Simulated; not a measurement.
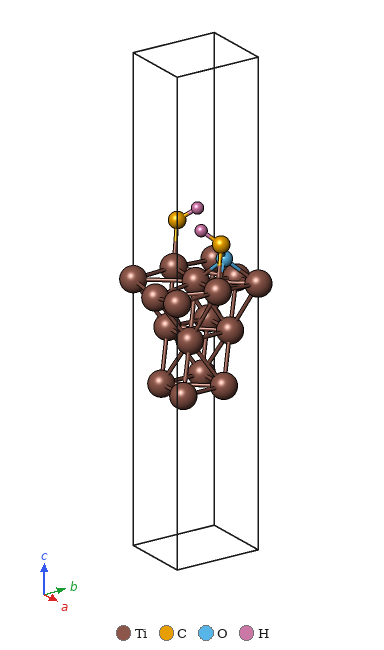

Ball-and-stick representation of a periodic structure, projected slightly off an axis. The frame is the simulation cell; atoms at its boundary are shown with their periodic copies. Cell: a = 5.710 Å, b = 5.710 Å, c = 22.662 Å, α = 90.00°, β = 90.00°, γ = 120.00°.

Characterise what is shown.

- The formula is Ti₁₂H₂CO.
- Content of the cell: 12 Ti, 2 H, 1 C, 1 O (Z = 1).

The initial geometry was a structure as deposited in the Crystallography Open Database, from which, or from its relaxed cell, a slab was cut and an adsorbate added. The atoms were relaxed in a fixed cell with DFT PBE+D3(BJ), scalar-relativistic, plane waves, PAW, but for four held in place.

The PBE+D3(BJ) relaxation behind this (16 atoms in its input) took 5.2 min of wall time on 4 threads of Arm Neoverse V2, with a peak memory of 1.7 GiB. The host was shared, and the program was a development build.
